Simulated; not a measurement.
## Run report: CHSi$_{6}$, geometry relaxation (part 2 of 3)

The same run, continued: CHSi$_{6}$ (slab, 8 atoms in the cell); DFT PBEsol, scalar-relativistic, plane waves, PAW, spin-polarised; cutoff 420 eV, 9×9×1 k-mesh, Gaussian smearing of 0.05 eV, collinear spins. The structure derives from a Materials Project entry. The input holds or restrains some coordinates. It belongs to a series of runs on one base structure; here: CH put at a top Si site.

Geometry of the input (Å; fractional positions):
```
3.8249  0.0000  0.0000
-1.9124  3.3125  0.0000
0.0000  0.0000  27.2211
Si 0.6667  0.3333  0.3123
Si 0.3333  0.6667  0.3415
Si 0.3333  0.6667  0.4284
Si 0.6667  0.3333  0.4564
Si 0.6667  0.3333  0.5443
Si 0.3333  0.6667  0.5690
C  0.3333  0.6667  0.6380
H  0.3333  0.6667  0.6784
```

Output, continued
```
SCF iter   1: F=—  HF=-3985.966552 eV  |F-HF|=—  |Δ(HF+E_count)|=         —  Δρ=5.08e-3 (↑3.63e-3 ↓5.08e-3)  dr2=4.27e-1  dr2_m=2.72e-2  M=0.803 μB ∫|m|=2.635 μB  β_m=1.20  ethr=1.84e-3  p=0.074 e·Å  D=3.91e-2 V/Å  ΔV_dip=-1.06 eV  dr2_dipole=1.33e-1  V_vac-E_F(+/−)=3.79/4.85 eV  ⟨swp⟩=4.0  Hψ=1714  notcnv=0  defer=60
efield: sawtooth ramp at fractional position 0.9754 (handed on by an earlier solve), width 0.0400; the density the first Hamiltonian is built on has a dipole p = 0.074 e·Å; the dipole correction subtracts the counter field D = 3.91e-2 V/Å, which shifts the + side's vacuum level by -1.06 eV against the − side's; the planar-averaged density in the ramp window peaks in size at 7.9e-7 e/Å³
preconditioner: auto → none  [insulator: Δε(μ)=0.091 eV  Ē_g=8.157 eV  σ=0.050 eV  W_gap=0.67  n_scr=14 (ndim 8)  ℏωp=10.8 eV  f_vac=0.532  D(μ)=1.12/eV (n_scr^D=6)  ε∞_Penn≈2.7]
SCF iter   2: F=—  HF=-3987.733132 eV  |F-HF|=—  |Δ(HF+E_count)|=    1.77e0  Δρ=2.11e-2 (↑2.11e-2 ↓4.68e-3)  dr2=4.90e1  dr2_m=2.46e-1  M=0.844 μB ∫|m|=1.268 μB  β_m=1.20  ethr=1.47e-3  p=-0.139 e·Å  D=-7.29e-2 V/Å  ΔV_dip=1.99 eV  dr2_dipole=2.63e1  V_vac-E_F(+/−)=5.07/3.08 eV  ⟨swp⟩=3.8  Hψ=1196  notcnv=0  defer=57  κ⁻¹=1.0e0(r=1)
density mixer auto → broyden: gapped, with few screened modes (density of states about μ 0.51 of a free-electron gas's, 14 screened modes)
SCF iter   3: F=—  HF=-3985.971986 eV  |F-HF|=—  |Δ(HF+E_count)|=    1.76e0  Δρ=1.94e-3 (↑1.88e-3 ↓1.94e-3)  dr2=1.38e-1  dr2_m=8.17e-4  M=0.733 μB ∫|m|=2.521 μB  β_m=1.20  ethr=1.47e-3  p=0.079 e·Å  D=4.14e-2 V/Å  ΔV_dip=-1.13 eV  dr2_dipole=5.46e-2  V_vac-E_F(+/−)=3.74/4.87 eV  ⟨swp⟩=3.1  Hψ=1032  notcnv=0  defer=69  κ⁻¹=2.7e-4(r=2)
SCF iter   4: F=—  HF=-3985.966780 eV  |F-HF|=—  |Δ(HF+E_count)|=   5.21e-3  Δρ=1.13e-3 (↑1.08e-3 ↓1.13e-3)  dr2=4.00e-2  dr2_m=8.27e-5  M=0.738 μB ∫|m|=2.442 μB  β_m=1.20  ethr=4.76e-4  p=0.069 e·Å  D=3.63e-2 V/Å  ΔV_dip=-0.99 eV  dr2_dipole=3.07e-3  V_vac-E_F(+/−)=3.68/4.67 eV  ⟨swp⟩=2.0  Hψ=783  notcnv=0  defer=64  κ⁻¹=1.8e-4(r=3)
SCF iter   5: F=—  HF=-3985.963372 eV  |F-HF|=—  |Δ(HF+E_count)|=   3.41e-3  Δρ=9.20e-4 (↑6.94e-4 ↓9.20e-4)  dr2=1.09e-2  dr2_m=1.93e-4  M=0.753 μB ∫|m|=2.459 μB  β_m=1.20  ethr=1.38e-4  p=0.071 e·Å  D=3.70e-2 V/Å  ΔV_dip=-1.01 eV  dr2_dipole=1.67e-3  V_vac-E_F(+/−)=3.74/4.75 eV  ⟨swp⟩=2.2  Hψ=693  notcnv=0  defer=67  κ⁻¹=3.2e-5(r=4)
SCF iter   6: F=—  HF=-3985.963762 eV  |F-HF|=—  |Δ(HF+E_count)|=   3.90e-4  Δρ=4.15e-4 (↑3.66e-4 ↓4.15e-4)  dr2=1.09e-3  dr2_m=5.46e-5  M=0.770 μB ∫|m|=2.491 μB  β_m=1.20  ethr=3.76e-5  p=0.069 e·Å  D=3.63e-2 V/Å  ΔV_dip=-0.99 eV  dr2_dipole=4.40e-6  V_vac-E_F(+/−)=3.76/4.75 eV  ⟨swp⟩=1.4  Hψ=574  notcnv=0  defer=67  κ⁻¹=6.8e-6(r=5)
SCF iter   7: F=—  HF=-3985.963971 eV  |F-HF|=—  |Δ(HF+E_count)|=   2.09e-4  Δρ=1.50e-4 (↑1.35e-4 ↓1.50e-4)  dr2=1.59e-4  dr2_m=5.38e-6  M=0.782 μB ∫|m|=2.508 μB  β_m=1.20  ethr=3.74e-6  p=0.067 e·Å  D=3.51e-2 V/Å  ΔV_dip=-0.95 eV  dr2_dipole=1.52e-5  V_vac-E_F(+/−)=3.79/4.74 eV  ⟨swp⟩=2.2  Hψ=813  notcnv=0  defer=67  κ⁻¹=8.6e-7(r=6)
SCF iter   8: F=—  HF=-3985.963985 eV  |F-HF|=—  |Δ(HF+E_count)|=   1.38e-5  Δρ=4.98e-5 (↑4.85e-5 ↓4.98e-5)  dr2=1.45e-4  dr2_m=6.33e-7  M=0.788 μB ∫|m|=2.511 μB  β_m=1.20  ethr=5.48e-7  p=0.066 e·Å  D=3.44e-2 V/Å  ΔV_dip=-0.94 eV  dr2_dipole=5.61e-5  V_vac-E_F(+/−)=3.80/4.74 eV  ⟨swp⟩=2.3  Hψ=812  notcnv=0  defer=67  κ⁻¹=1.5e-7(r=7)
SCF iter   9: F=-3985.963987 eV  HF=-3985.963985 eV  |F-HF|=1.33e-6  |Δ(HF+E_count)|=   1.31e-7  Δρ=1.67e-5 (↑1.67e-5 ↓1.48e-5)  dr2=4.28e-6  dr2_m=1.93e-7  M=0.790 μB ∫|m|=2.515 μB  ethr=3.45e-7  p=0.066 e·Å  D=3.44e-2 V/Å  ΔV_dip=-0.94 eV  dr2_dipole=2.14e-7  V_vac-E_F(+/−)=3.80/4.74 eV  ⟨swp⟩=20.6  Hψ=5604  notcnv=0
SCF 3 converged in 9 iterations: F = -3985.963987 eV  dr2 = 4.28e-6
  greatest PAW one-centre occupation: 0.696 electrons in one spin orbital (limit 2), on the C atom at site 6 (counted from 0), in its partial waves of l = 0
relax step   3: F+E_penalty+E_count = -3985.96398650 eV  Δ(F+E_penalty+E_count) = -3.901e-2 eV  max|allowed force component| = 7.654e-1 eV/Å  Δτ_max = 0.0972 Å  (9 SCF iters, dr2 threshold 1.00e-4 eV, accepted)
iter 1 solved again at ethr=1.57e-4 eV; its pass at ethr=3.10e-3 eV (dr2=4.54e-2 eV) is discarded
SCF iter   1: F=—  HF=-3985.974949 eV  |F-HF|=—  |Δ(HF+E_count)|=         —  Δρ=2.61e-3 (↑1.73e-3 ↓2.61e-3)  dr2=4.44e-2  dr2_m=6.50e-3  M=0.812 μB ∫|m|=2.525 μB  β_m=1.20  ethr=1.57e-4  p=0.066 e·Å  D=3.44e-2 V/Å  ΔV_dip=-0.94 eV  dr2_dipole=6.50e-3  V_vac-E_F(+/−)=3.78/4.72 eV  ⟨swp⟩=1.5  Hψ=2181  notcnv=0  defer=70
efield: sawtooth ramp at fractional position 0.9754 (handed on by an earlier solve), width 0.0400; the density the first Hamiltonian is built on has a dipole p = 0.066 e·Å; the dipole correction subtracts the counter field D = 3.44e-2 V/Å, which shifts the + side's vacuum level by -0.94 eV against the − side's; the planar-averaged density in the ramp window peaks in size at 9.5e-7 e/Å³
preconditioner: auto → none  [insulator: Δε(μ)=0.065 eV  Ē_g=8.067 eV  σ=0.050 eV  W_gap=0.61  n_scr=14 (ndim 8)  ℏωp=10.8 eV  f_vac=0.527  D(μ)=2.09/eV (n_scr^D=8)  ε∞_Penn≈2.8]
SCF iter   2: F=—  HF=-3986.066431 eV  |F-HF|=—  |Δ(HF+E_count)|=   9.15e-2  Δρ=3.86e-3 (↑2.52e-3 ↓3.86e-3)  dr2=3.34e0  dr2_m=3.27e-3  M=0.756 μB ∫|m|=2.365 μB  β_m=0.10  ethr=1.53e-4  p=0.113 e·Å  D=5.92e-2 V/Å  ΔV_dip=-1.61 eV  dr2_dipole=1.83e0  V_vac-E_F(+/−)=3.59/5.21 eV  ⟨swp⟩=3.8  Hψ=1117  notcnv=0  defer=74  recentre
preconditioner: auto → LDOS  [metal: Δε(μ)=0.045 eV  Ē_g=8.092 eV  σ=0.050 eV  W_gap=0.40  n_scr=14 (ndim 8)  ℏωp=10.8 eV  f_vac=0.527  D(μ)=3.84/eV (n_scr^D=12)]
spin=Collinear: LDOS preconditioning applied to the charge; magnetization (m = ρ↑ − ρ↓) channel mixes plain (no charge-response kernel on spin).
density mixer auto → msr1: a metal under ldos (density of states about μ 0.72 of a free-electron gas's, 14 screened modes)
SCF iter   3: F=—  HF=-3985.974819 eV  |F-HF|=—  |Δ(HF+E_count)|=   9.16e-2  Δρ=2.21e-3 (↑1.48e-3 ↓2.21e-3)  dr2=1.91e-2  dr2_m=4.75e-3  M=0.801 μB ∫|m|=2.538 μB  β_m=0.12  ethr=1.53e-4  p=0.069 e·Å  D=3.60e-2 V/Å  ΔV_dip=-0.98 eV  dr2_dipole=2.50e-5  V_vac-E_F(+/−)=3.77/4.75 eV  ⟨swp⟩=3.8  Hψ=1161  notcnv=0  defer=74
SCF iter   4: F=—  HF=-3985.975353 eV  |F-HF|=—  |Δ(HF+E_count)|=   5.35e-4  Δρ=1.72e-3 (↑1.16e-3 ↓1.72e-3)  dr2=1.29e-2  dr2_m=3.03e-3  M=0.801 μB ∫|m|=2.554 μB  β_m=0.30  ethr=6.57e-5  p=0.070 e·Å  D=3.65e-2 V/Å  ΔV_dip=-0.99 eV  dr2_dipole=1.85e-3  V_vac-E_F(+/−)=3.76/4.76 eV  ⟨swp⟩=1.1  Hψ=510  notcnv=0  defer=70
SCF iter   5: F=—  HF=-3985.975957 eV  |F-HF|=—  |Δ(HF+E_count)|=   6.04e-4  Δρ=4.77e-4 (↑3.60e-4 ↓4.77e-4)  dr2=9.93e-4  dr2_m=3.65e-4  M=0.830 μB ∫|m|=2.583 μB  β_m=0.48  ethr=4.45e-5  p=0.068 e·Å  D=3.54e-2 V/Å  ΔV_dip=-0.96 eV  dr2_dipole=2.96e-5  V_vac-E_F(+/−)=3.76/4.73 eV  ⟨swp⟩=2.0  Hψ=800  notcnv=0  defer=70
SCF iter   6: F=—  HF=-3985.976326 eV  |F-HF|=—  |Δ(HF+E_count)|=   3.68e-4  Δρ=1.81e-4 (↑1.81e-4 ↓1.29e-4)  dr2=3.25e-4  dr2_m=6.06e-5  M=0.839 μB ∫|m|=2.588 μB  β_m=0.74  ethr=3.42e-6  p=0.067 e·Å  D=3.53e-2 V/Å  ΔV_dip=-0.96 eV  dr2_dipole=9.97e-5  V_vac-E_F(+/−)=3.77/4.73 eV  ⟨swp⟩=2.0  Hψ=860  notcnv=0  defer=70
SCF iter   7: F=—  HF=-3985.976544 eV  |F-HF|=—  |Δ(HF+E_count)|=   2.19e-4  Δρ=3.48e-5 (↑3.48e-5 ↓3.43e-5)  dr2=1.01e-4  dr2_m=2.53e-6  M=0.843 μB ∫|m|=2.582 μB  β_m=0.83  ethr=1.12e-6  p=0.067 e·Å  D=3.54e-2 V/Å  ΔV_dip=-0.96 eV  dr2_dipole=4.67e-5  V_vac-E_F(+/−)=3.77/4.74 eV  ⟨swp⟩=2.5  Hψ=817  notcnv=0  defer=70
SCF iter   8: F=-3985.976544 eV  HF=-3985.976547 eV  |F-HF|=2.82e-6  |Δ(HF+E_count)|=   2.81e-6  Δρ=2.07e-5 (↑2.07e-5 ↓1.80e-5)  dr2=4.01e-6  dr2_m=1.00e-6  M=0.844 μB ∫|m|=2.583 μB  ethr=3.45e-7  p=0.068 e·Å  D=3.55e-2 V/Å  ΔV_dip=-0.97 eV  dr2_dipole=1.47e-6  V_vac-E_F(+/−)=3.77/4.74 eV  ⟨swp⟩=20.0  Hψ=5689  notcnv=0
SCF 4 converged in 8 iterations: F = -3985.976544 eV  dr2 = 4.01e-6
  greatest PAW one-centre occupation: 0.694 electrons in one spin orbital (limit 2), on the C atom at site 6 (counted from 0), in its partial waves of l = 0
relax step   4: F+E_penalty+E_count = -3985.97654446 eV  Δ(F+E_penalty+E_count) = -1.256e-2 eV  max|allowed force component| = 2.496e-2 eV/Å  Δτ_max = 0.0520 Å  (8 SCF iters, dr2 threshold 1.00e-4 eV, accepted)
iter 1 solved again at ethr=1.38e-8 eV; its pass at ethr=3.10e-3 eV (dr2=4.01e-6 eV) is discarded
SCF iter   1: F=—  HF=-3985.976547 eV  |F-HF|=—  |Δ(HF+E_count)|=         —  Δρ=2.07e-5 (↑2.07e-5 ↓1.80e-5)  dr2=4.00e-6  dr2_m=1.00e-6  M=0.844 μB ∫|m|=2.583 μB  β_m=1.20  ethr=1.38e-8  p=0.068 e·Å  D=3.55e-2 V/Å  ΔV_dip=-0.97 eV  dr2_dipole=1.47e-6  V_vac-E_F(+/−)=3.77/4.74 eV  ⟨swp⟩=1.0  Hψ=1680  notcnv=0
efield: sawtooth ramp at fractional position 0.9754 (handed on by an earlier solve), width 0.0400; the density the first Hamiltonian is built on has a dipole p = 0.068 e·Å; the dipole correction subtracts the counter field D = 3.55e-2 V/Å, which shifts the + side's vacuum level by -0.97 eV against the − side's; the planar-averaged density in the ramp window peaks in size at 1.2e-6 e/Å³
preconditioner: auto → LDOS  [metal: Δε(μ)=0.044 eV  Ē_g=8.079 eV  σ=0.050 eV  W_gap=0.41  n_scr=14 (ndim 8)  ℏωp=10.8 eV  f_vac=0.528  D(μ)=2.28/eV (n_scr^D=8)]
spin=Collinear: LDOS preconditioning applied to the charge; magnetization (m = ρ↑ − ρ↓) channel mixes plain (no charge-response kernel on spin).
SCF iter   2: F=—  HF=-3985.976550 eV  |F-HF|=—  |Δ(HF+E_count)|=   2.46e-6  Δρ=1.61e-5 (↑1.61e-5 ↓6.81e-6)  dr2=1.26e-6  dr2_m=3.11e-7  M=0.845 μB ∫|m|=2.585 μB  β_m=0.45  ethr=1.38e-8  p=0.068 e·Å  D=3.55e-2 V/Å  ΔV_dip=-0.97 eV  dr2_dipole=6.20e-9  V_vac-E_F(+/−)=3.77/4.74 eV  ⟨swp⟩=2.3  Hψ=774  notcnv=0
density mixer auto → msr1: a metal under ldos (density of states about μ 0.68 of a free-electron gas's, 14 screened modes)
SCF iter   3: F=—  HF=-3985.976550 eV  |F-HF|=—  |Δ(HF+E_count)|=   2.83e-7  Δρ=1.20e-5 (↑1.20e-5 ↓5.10e-6)  dr2=7.29e-7  dr2_m=1.89e-7  M=0.845 μB ∫|m|=2.586 μB  β_m=0.72  ethr=4.35e-9  p=0.068 e·Å  D=3.56e-2 V/Å  ΔV_dip=-0.97 eV  dr2_dipole=2.96e-8  V_vac-E_F(+/−)=3.77/4.74 eV  ⟨swp⟩=1.5  Hψ=640  notcnv=0
iter 4 did not close the SCF: its close was put off for a magnetic moment that had not settled (scf_convergence_deferred on its scf_iter line)
SCF iter   4: F=-3985.976551 eV  HF=-3985.976550 eV  |F-HF|=5.48e-8  |Δ(HF+E_count)|=   4.39e-7  Δρ=4.63e-6 (↑4.63e-6 ↓3.06e-6)  dr2=8.43e-8  dr2_m=4.20e-8  M=0.846 μB ∫|m|=2.586 μB  β_m=0.86  ethr=3.45e-10  p=0.068 e·Å  D=3.56e-2 V/Å  ΔV_dip=-0.97 eV  dr2_dipole=2.07e-10  V_vac-E_F(+/−)=3.77/4.74 eV  ⟨swp⟩=11.5  Hψ=4092  notcnv=0
SCF iter   5: F=-3985.976551 eV  HF=-3985.976551 eV  |F-HF|=5.22e-8  |Δ(HF+E_count)|=   1.28e-7  Δρ=1.18e-6 (↑6.14e-7 ↓1.18e-6)  dr2=5.72e-8  dr2_m=1.68e-9  M=0.846 μB ∫|m|=2.587 μB  ethr=2.91e-10  p=0.068 e·Å  D=3.56e-2 V/Å  ΔV_dip=-0.97 eV  dr2_dipole=1.74e-8  V_vac-E_F(+/−)=3.77/4.74 eV  ⟨swp⟩=9.1  Hψ=3860  notcnv=0
SCF 5 converged in 5 iterations: F = -3985.976551 eV  dr2 = 5.72e-8
relax step   5: F+E_penalty+E_count = -3985.97655054 eV  Δ(F+E_penalty+E_count) = -6.075e-6 eV  max|allowed force component| = 1.942e-2 eV/Å  Δτ_max = 0.0000 Å  (5 SCF iters, accepted)
```

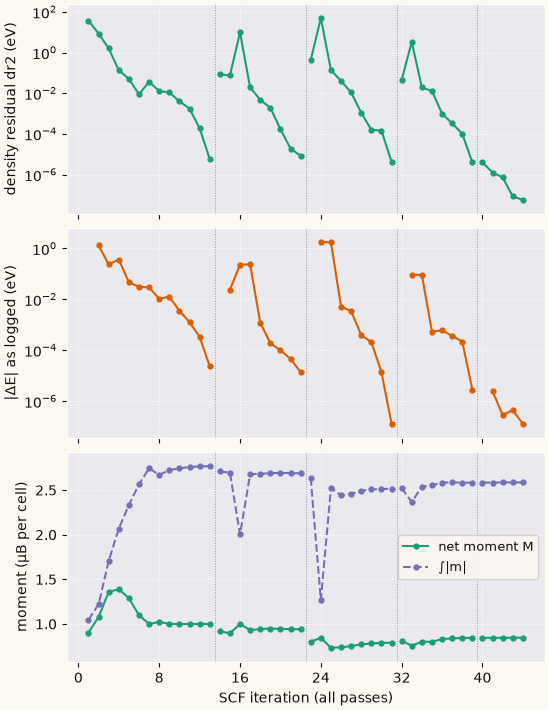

*Convergence of the self-consistent field: density residual dr2, size of the energy change and magnetic moment against the SCF iteration. The dotted lines part the SCF passes of the relaxation: geometry steps, rejected trials and re-solves on a re-selected basis.*

The 5 passes take 5 to 13 iterations each, 44 in all. The net moment goes from 0.9 to 0.8 μB per cell.

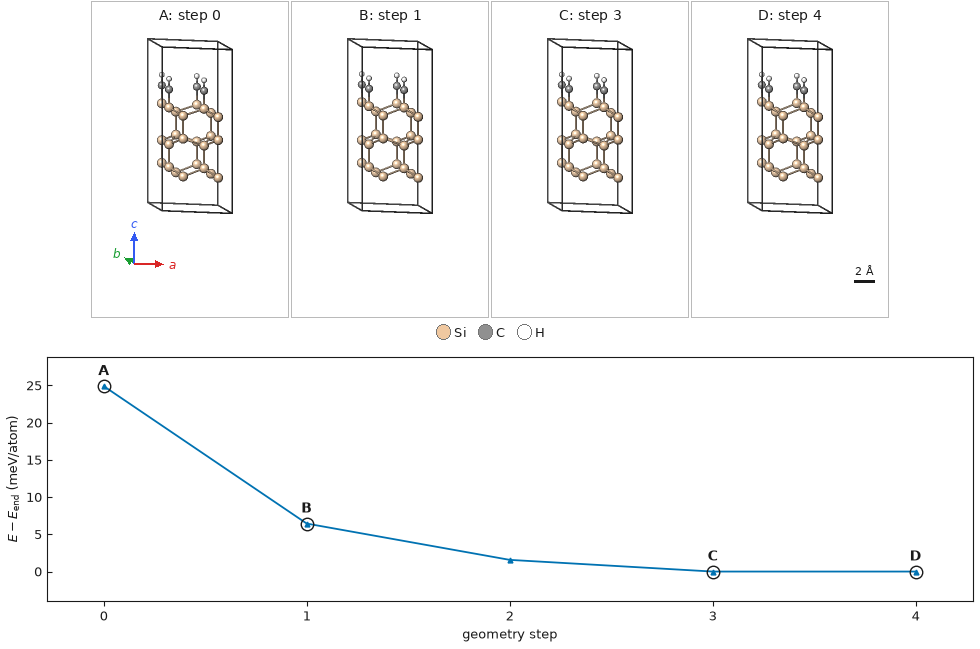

*Frames of the restrained relaxation (ball-and-stick view of the 2 × 2 repeat of the cell, with the vacuum cut short, seen slightly off an axis) above the curves, on which the letters mark them (the first geometry is step 0 here and step 1 in the log).*

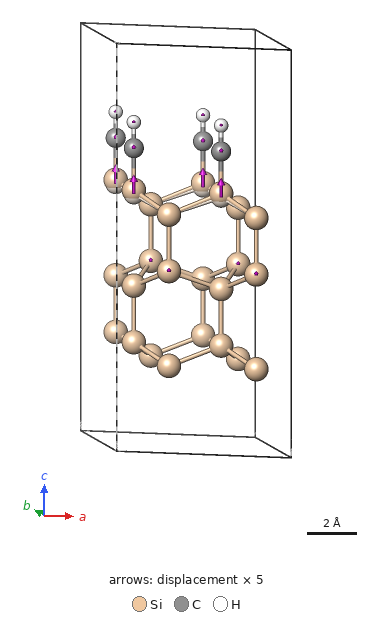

*Start (faint) and end (solid) with the displacements as pink arrows, magnified 5 times (ball-and-stick view of the 2 × 2 repeat of the cell, with the vacuum cut short, seen slightly off an axis).*

Si6 moves most: 0.16 Å. Largest moves by element: Si 0.16 Å, C 0.04 Å, H 0.02 Å. The cell doesn't change. Among the contacts that change: Si6–C7 1.880 → 1.753 Å, Si5–Si6 2.308 → 2.361 Å, Si4–Si5 2.393 → 2.359 Å, C7–H8 1.100 → 1.086 Å. Among the angles that change: Si4–Si5–Si6 106.9° → 110.7°, Si5–Si6–C7 106.9° → 110.7°, Si6–Si5–Si6 111.9° → 108.2°. After 4 geometry steps the energy has fallen by 24.9 meV per atom. The largest force component left free by the constraints goes from 2.6 to 0.019 eV/Å. (Atoms are counted from 1 in the order of the input.)

Time and hardware: the PBEsol relaxation behind this (8 atoms in its input) took 1.7 min of wall time on one thread of Intel Xeon Platinum 8488C (Sapphire Rapids), with a peak memory of 0.65 GiB. Launch command: `dft run input.yaml --threads 1 --pin off --max-ram 2560MiB --backend cpu --events-out ev --progress --plain --runs-dir out`. The host was shared with other jobs. The program was a development build.
